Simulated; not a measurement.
The structure in question:

```
Tl
1.0
     3.50629    0.00000    0.00000
    -1.75315    3.03654    0.00000
     0.74856    0.00000   24.95195
Tl
9
Direct
  0.00000 0.00000 0.77875
  0.00000 0.00000 0.00000
  0.33333 0.66667 0.88792
  0.66667 0.33333 0.33333
  0.00000 0.00000 0.22125
  0.66667 0.33333 0.11208
  0.33333 0.66667 0.66667
  0.66667 0.33333 0.55459
  0.33333 0.66667 0.44541
```

What would you see if this were drawn?

Answer. The element is thallium. Strictly the space group is P-1 (No. 2, within 0.01 Å). It is a distorted form of a rhombohedral (trigonal R) structure, space group R-3m (No. 166) within 0.45 Å: α-samarium (9R) type. The cell holds nine atoms.

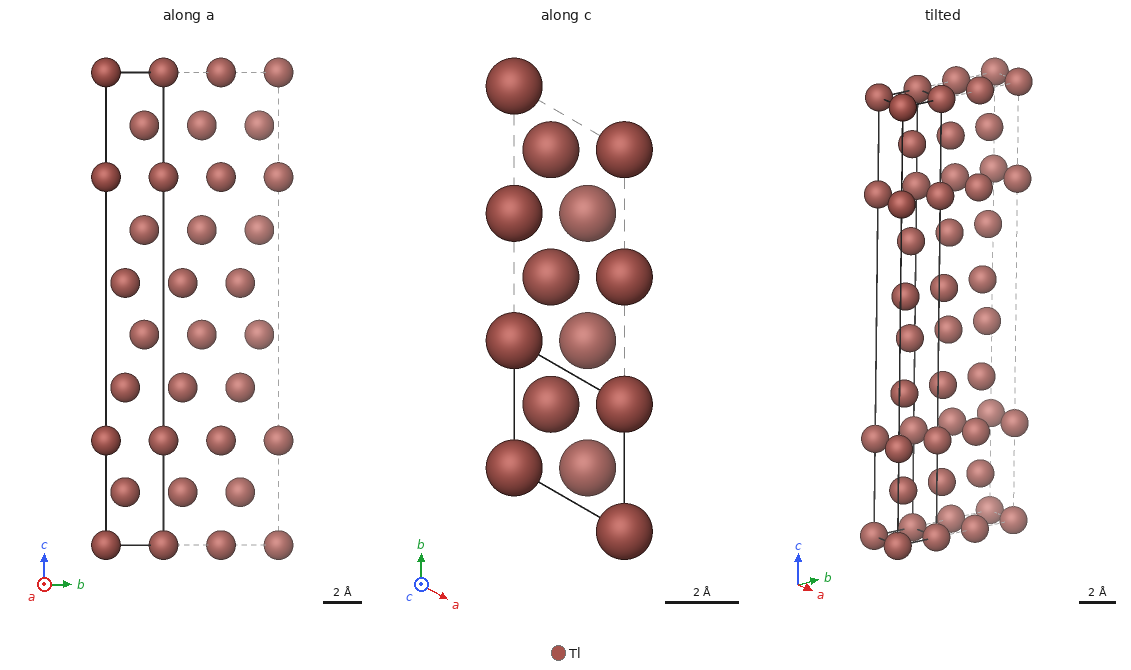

We look at a spheres-only model of the crystal along the a axis, along the c axis and slightly off an axis. The structure is repeated 1×3×1 times; solid lines mark one unit cell. Colours: thallium brown.

Its origin is a structure listed in the Materials Project. Later steps of the study changed the cell or its atoms. It was set up as input for a calculation with the program.

Timing: the PBE+D3(BJ) relaxation behind this (9 atoms in its input) lasted 8.2 s of wall time on one thread (processor not recorded). Command: `dft run input.yaml --threads 1 --pin off --max-ram 1331MiB --backend cpu --events-out ev --progress --plain --runs-dir out`. The program was a development build.
